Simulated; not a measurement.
## SiO$_{2}$: a changed input and its effect

System: SiO$_{2}$ (Imma, 12 atoms in the cell, total charge −1).
Method of run A: DFT, PBE, plane waves, PAW, no spin polarisation.

The structure derives from a Materials Project entry. Text and figures count atoms from 1; the logs count them from 0 in places.

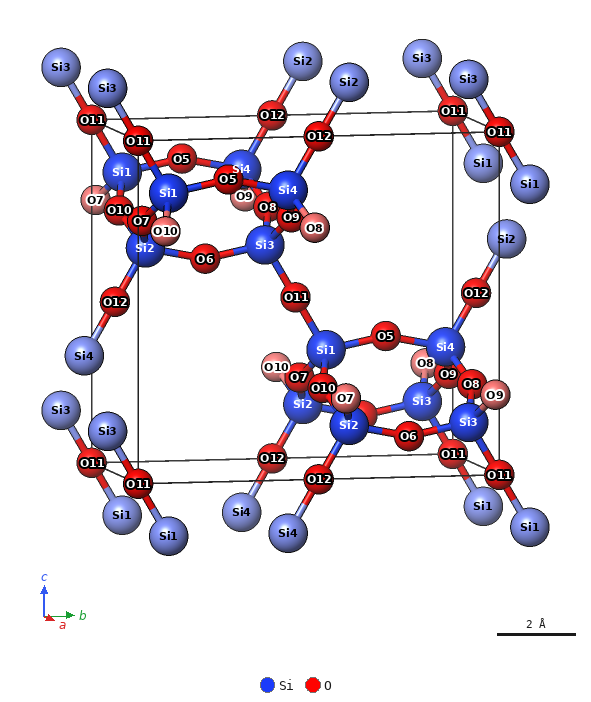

Fig. 1: The structure as given in the input (ball-and-stick view of the cell 2 times as large as that of the calculation, set on its symmetry axes, seen slightly off an axis; neighbours outside the cell are drawn fainter; atoms are numbered from 1 in the order of the input). An atom can appear more than once, as a periodic image. Near neighbours in the periodic cell (some may lie outside the picture): Si has 4 O at 1.60 to 1.61 Å; O has 2 Si at 1.60 to 1.61 Å.

Input, run A:
```yaml
crystal:
  lattice:
    - [-2.62333646, 4.776753505, 4.441674725]
    - [2.62333646, -4.776753505, 4.441674725]
    - [2.62333646, 4.776753505, -4.441674725]
  atoms:
    - { symbol: Si, position: [0.9295488, 0.84494489, 0.08460391] }
    - { symbol: Si, position: [0.73965902, 0.15505511, 0.58460391] }
    - { symbol: Si, position: [0.0704512, 0.15505511, 0.91539609] }
    - { symbol: Si, position: [0.26034098, 0.84494489, 0.41539609] }
    - { symbol: O, position: [0.13068887, 0.88068887, 0.25] }
    - { symbol: O, position: [0.86931113, 0.11931113, 0.75] }
    - { symbol: O, position: [0.79317541, 0.5, 0.79317541] }
    - { symbol: O, position: [0.20682459, 0.0, 0.70682459] }
    - { symbol: O, position: [0.20682459, 0.5, 0.20682459] }
    - { symbol: O, position: [0.79317541, 0.0, 0.29317541] }
    - { symbol: O, position: [0.0, 0.0, 0.0] }
    - { symbol: O, position: [0.5, 0.0, 0.5] }
basis:
  ecutwfc: 420
kpoints:
  mp_grid: { grid: [6, 6, 6] }
hamiltonian:
  xc: pbe
scf:
  occupations: { method: gaussian, width: 0.02 }
  convergence: { dr2_threshold: 1.0e-08 }
output:
  forces: true
  eigenvalues: true
  stress: true
total_charge: -1
```

Command:
```bash
dft run input.yaml --threads 2 --pin off --max-ram 5120MiB --backend cpu --events-out ev --progress --plain --runs-dir out
```

Hardware: 2 threads of Arm Neoverse V1, 24 GiB of memory available, shared host.

Output, shortened to warnings, some set-up lines, iterations and results (run A):
```
Warning: output.stress: scf.convergence.dr2_threshold = 1e-8 eV is looser than the 1.2e-9 eV advised for a printed stress (1e-10 eV for each atom of the cell: 12). What an SCF threshold leaves in a stress goes as its square root, and in the free energy as the threshold itself, and one threshold admits the most on a small cell: of the crystals measured, under no hybrid functional and no lock of …
Basis set: ecut = 420 eV, 4321 PW (Γ), exchange–correlation on 96×96×96 points (8 copies of the dense FFT grid, shifted against one another)
Symmetry: 8 space group operations
k-points: 46 of 216
Initial density: superposition of atomic densities (neutral atoms scaled as one to the charged cell's electrons: chi_scale 0, normalization atom), corrected by the library's trained network
[...]
SCF iter   1: F=—  HF=-7091.707513 eV  |F-HF|=—  |Δ(HF+E_count)|=         —  Δρ=3.68e-2  dr2=3.55e0  ethr=1.77e-3  ⟨swp⟩=8.0  Hψ=11230  notcnv=0  defer=30
SCF iter   2: F=—  HF=-7090.741081 eV  |F-HF|=—  |Δ(HF+E_count)|=   9.66e-1  Δρ=9.38e-3  dr2=3.51e-1  ethr=1.77e-3  ⟨swp⟩=3.1  Hψ=4392  notcnv=0  defer=283
SCF iter   3: F=—  HF=-7090.683861 eV  |F-HF|=—  |Δ(HF+E_count)|=   5.72e-2  Δρ=3.81e-3  dr2=1.15e-1  ethr=5.40e-4  ⟨swp⟩=3.3  Hψ=3317  notcnv=0  defer=157
SCF iter   4: F=—  HF=-7090.656853 eV  |F-HF|=—  |Δ(HF+E_count)|=   2.70e-2  Δρ=8.28e-4  dr2=2.72e-3  ethr=1.77e-4  ⟨swp⟩=3.9  Hψ=3242  notcnv=0  defer=111
SCF iter   5: F=—  HF=-7090.659169 eV  |F-HF|=—  |Δ(HF+E_count)|=   2.32e-3  Δρ=7.17e-4  dr2=9.25e-4  ethr=4.18e-6  ⟨swp⟩=2.7  Hψ=3388  notcnv=0  defer=111
SCF iter   6: F=—  HF=-7090.659155 eV  |F-HF|=—  |Δ(HF+E_count)|=   1.38e-5  Δρ=4.00e-4  dr2=2.72e-4  ethr=1.42e-6  ⟨swp⟩=2.0  Hψ=3279  notcnv=0  defer=112
SCF iter   7: F=—  HF=-7090.659117 eV  |F-HF|=—  |Δ(HF+E_count)|=   3.86e-5  Δρ=1.40e-4  dr2=3.77e-5  ethr=4.19e-7  ⟨swp⟩=2.1  Hψ=2843  notcnv=0  defer=110
SCF iter   8: F=—  HF=-7090.658904 eV  |F-HF|=—  |Δ(HF+E_count)|=   2.13e-4  Δρ=3.45e-5  dr2=2.31e-6  ethr=5.80e-8  ⟨swp⟩=2.0  Hψ=2788  notcnv=0  defer=110
SCF iter   9: F=—  HF=-7090.658921 eV  |F-HF|=—  |Δ(HF+E_count)|=   1.72e-5  Δρ=7.12e-6  dr2=1.24e-7  ethr=3.56e-9  ⟨swp⟩=2.0  Hψ=3091  notcnv=0  defer=110
SCF iter  10: F=-7090.658921 eV  HF=-7090.658921 eV  |F-HF|=8.39e-10  |Δ(HF+E_count)|=   8.17e-9  Δρ=7.36e-7  dr2=9.80e-10  ethr=1.54e-11  ⟨swp⟩=13.0  Hψ=10818  notcnv=0
SCF 1 converged in 10 iterations: F = -7090.658921 eV  dr2 = 9.80e-10
SCF converged after 10 iterations
Free energy (F): -7090.658921 eV
Harris-Foulkes:  -7090.658921 eV  (|F-HF|=8.39e-10)
Internal energy: -7090.658706 eV  (E = F + TS)
E sigma→0 (E₀):  -7090.658813 eV
Entropy (-TS):   -0.000216 eV (-0.018 meV/atom)
Fermi energy:    5.754499 eV
--- Per-component energies (eV) ---
  E_band       = -490.126706
  E_kinetic    = 1622.981332
  E_local      = -6066.989810  (includes V_loc(G=0)·N_el)
  E_nonlocal   = 482.789366
  E_hartree    = 2368.075877
  E_xc         = -823.628364
  E_vxc        = -956.930304  (∫ρ·V_xc dr)
  E_paw        = -3326.514970  (= ΣΔE_a)
  E_vpaw       = -308.150367  (= ΣTr[D̂ρ^β])
  E_aug_tail   = 0.020916  (compensation charges beyond the density's cutoff)
  E_ewald      = -1347.393053
  E_smearing   = -0.000216  (= −TS)
  E_closure    = 0.000000  (closes the sum)
  E_deformation_potential = -8.080359  (in the stress; not in F)
  Σ components = -7090.658921   (vs F -7090.658921, Δ=0.00e0)
--- Forces (eV/Å), atoms counted from 1 ---
  atom   1  Si     0.00000000     0.18799031    -0.09812291
  atom   2  Si     0.00000000     0.18799031     0.09812291
  atom   3  Si     0.00000000    -0.18799031     0.09812291
  atom   4  Si     0.00000000    -0.18799031    -0.09812291
  atom   5  O      0.00000000     0.00000000     0.34609724
  atom   6  O      0.00000000     0.00000000    -0.34609724
  atom   7  O      0.00000000    -0.43620955     0.00000000
  atom   8  O      0.00000000     0.43620955    -0.00000000
  atom   9  O      0.00000000     0.43620955    -0.00000000
  atom  10  O      0.00000000    -0.43620955     0.00000000
  atom  11  O      0.00000000     0.00000000    -0.00000000
  atom  12  O      0.00000000     0.00000000     0.00000000
  max |Σ_I F_I| component: 5.55e-17 eV/Å
--- Stress (GPa, compression-positive) ---
        4.019348       0.000000       0.000000
        0.000000       4.056680       0.000000
        0.000000       0.000000       3.850274
  P = ⅓ Tr σ = 3.9754 GPa (39.754 kbar)
```

The input of run B differs as follows (lines with − go, lines with + come):
```diff
-  convergence: { dr2_threshold: 1.0e-08 }
-total_charge: -1
+  populations: true
```

What does this change do to the results?

The total energies belong to different systems, so their difference says nothing on which is more stable or more accurate. A gap of 5.49 eV opens on the mesh, where run A has none. The pressure goes from 3.98 to 3.42 GPa. The largest force goes from 0.436 to 0.305 eV/Å. A charged cell is computed with a uniform neutralising background, so its energy and pressure depend on the cell and aren't those of a real crystal. The SCF takes 6 iterations against 10.

Output, shortened to warnings, some set-up lines, iterations and results (run B):
```
Basis set: ecut = 420 eV, 4321 PW (Γ), exchange–correlation on 96×96×96 points (8 copies of the dense FFT grid, shifted against one another)
Symmetry: 8 space group operations
k-points: 46 of 216
Initial density: superposition of atomic densities (neutral atoms: chi_scale 0, normalization atom), corrected by the library's trained network
[...]
SCF iter   1: F=—  HF=-7096.219285 eV  |F-HF|=—  |Δ(HF+E_count)|=         —  Δρ=1.68e-3  dr2=5.77e-3  ethr=1.77e-3  ⟨swp⟩=8.0  Hψ=11023  notcnv=0  defer=28
SCF iter   2: F=—  HF=-7096.220576 eV  |F-HF|=—  |Δ(HF+E_count)|=   1.29e-3  Δρ=6.21e-4  dr2=5.85e-4  ethr=9.02e-6  ⟨swp⟩=3.1  Hψ=4059  notcnv=0  defer=256
SCF iter   3: F=—  HF=-7096.220975 eV  |F-HF|=—  |Δ(HF+E_count)|=   4.00e-4  Δρ=2.58e-4  dr2=1.35e-4  ethr=9.14e-7  ⟨swp⟩=2.2  Hψ=3102  notcnv=0  defer=256
SCF iter   4: F=—  HF=-7096.221081 eV  |F-HF|=—  |Δ(HF+E_count)|=   1.06e-4  Δρ=6.92e-5  dr2=8.18e-6  ethr=2.11e-7  ⟨swp⟩=2.0  Hψ=3098  notcnv=0  defer=256
SCF iter   5: F=—  HF=-7096.220887 eV  |F-HF|=—  |Δ(HF+E_count)|=   1.94e-4  Δρ=2.99e-5  dr2=1.19e-6  ethr=1.28e-8  ⟨swp⟩=2.1  Hψ=3148  notcnv=0  defer=256
SCF iter   6: F=-7096.220887 eV  HF=-7096.220887 eV  |F-HF|=4.55e-8  |Δ(HF+E_count)|=   8.62e-8  Δρ=5.32e-6  dr2=3.41e-8  ethr=1.56e-10  ⟨swp⟩=11.8  Hψ=11551  notcnv=0
SCF 1 converged in 6 iterations: F = -7096.220887 eV  dr2 = 3.41e-8
SCF converged after 6 iterations
Free energy (F): -7096.220887 eV
Harris-Foulkes:  -7096.220887 eV  (|F-HF|=4.55e-8)
Internal energy: -7096.220887 eV  (E = F + TS)
E sigma→0 (E₀):  -7096.220887 eV
Fermi energy:    2.231535 eV
--- Per-component energies (eV) ---
  E_band       = -484.174113
  E_kinetic    = 1613.129399
  E_local      = -6077.613045  (includes V_loc(G=0)·N_el)
  E_nonlocal   = 481.394146
  E_hartree    = 2377.414569
  E_xc         = -816.860011
  E_vxc        = -948.102080  (∫ρ·V_xc dr)
  E_paw        = -3326.313871  (= ΣΔE_a)
  E_vpaw       = -307.838390  (= ΣTr[D̂ρ^β])
  E_aug_tail   = 0.020978  (compensation charges beyond the density's cutoff)
  E_ewald      = -1347.393053
  E_smearing   = -0.000000  (= −TS)
  E_closure    = -0.000000  (closes the sum)
  Σ components = -7096.220887   (vs F -7096.220887, Δ=0.00e0)
--- Forces (eV/Å), atoms counted from 1 ---
  atom   1  Si     0.00000000     0.08643164    -0.04510022
  atom   2  Si     0.00000000     0.08643164     0.04510022
  atom   3  Si     0.00000000    -0.08643164     0.04510022
  atom   4  Si     0.00000000    -0.08643164    -0.04510022
  atom   5  O      0.00000000     0.00000000     0.25384912
  atom   6  O      0.00000000     0.00000000    -0.25384912
  atom   7  O      0.00000000    -0.30455000     0.00000000
  atom   8  O      0.00000000     0.30455000    -0.00000000
  atom   9  O      0.00000000     0.30455000    -0.00000000
  atom  10  O      0.00000000    -0.30455000     0.00000000
  atom  11  O      0.00000000     0.00000000     0.00000000
  atom  12  O      0.00000000     0.00000000     0.00000000
  max |Σ_I F_I| component: 0.00e0 eV/Å
--- Stress (GPa, compression-positive) ---
        3.431455       0.000000       0.000000
        0.000000       3.370153       0.000000
        0.000000       0.000000       3.467055
  P = ⅓ Tr σ = 3.4229 GPa (34.229 kbar)
--- Löwdin populations: 12 sites ---
  site symbol       q [e]
     0     Si      2.1768
     1     Si      2.1768
     2     Si      2.1768
     3     Si      2.1768
     4      O      6.8093
     5      O      6.8093
     6      O      6.8009
     7      O      6.8009
     8      O      6.8009
     9      O      6.8009
    10      O      6.7995
    11      O      6.7995
  spilling = 0.013618 (of n_electrons = 64.000000)
```

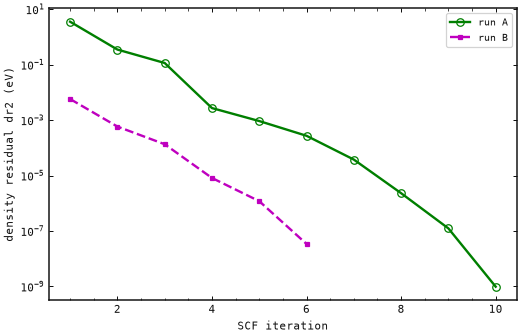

Fig. 2: Convergence of the two runs: density residual dr2 against the SCF iteration. Run A takes 10 iterations in all, and run B takes 6.

The two runs side by side:

| quantity | run A | run B |
| --- | --- | --- |
| outcome | converged | converged |
| free energy per atom (eV) | −590.8882 | −591.3517 |
| gap on the mesh (eV) | 0.00 | 5.49 |
| pressure (GPa) | 3.98 | 3.42 |
| largest force (eV/Å) | 0.436 | 0.305 |
| SCF iterations | 10 | 6 |
| irreducible k-points | 46 | 46 |
| plane waves at Γ | 4321 | 4321 |
| wall time (shared host) | 19 s | 19 s |

For run A: Warnings: the SCF threshold is looser than advised for the printed stress. The cell is charged and computed with a neutralising background, so its energy and pressure depend on the cell and aren't those of a real crystal. The cell holds an odd number of electrons but the run has no spin polarisation, so a band is left half filled.
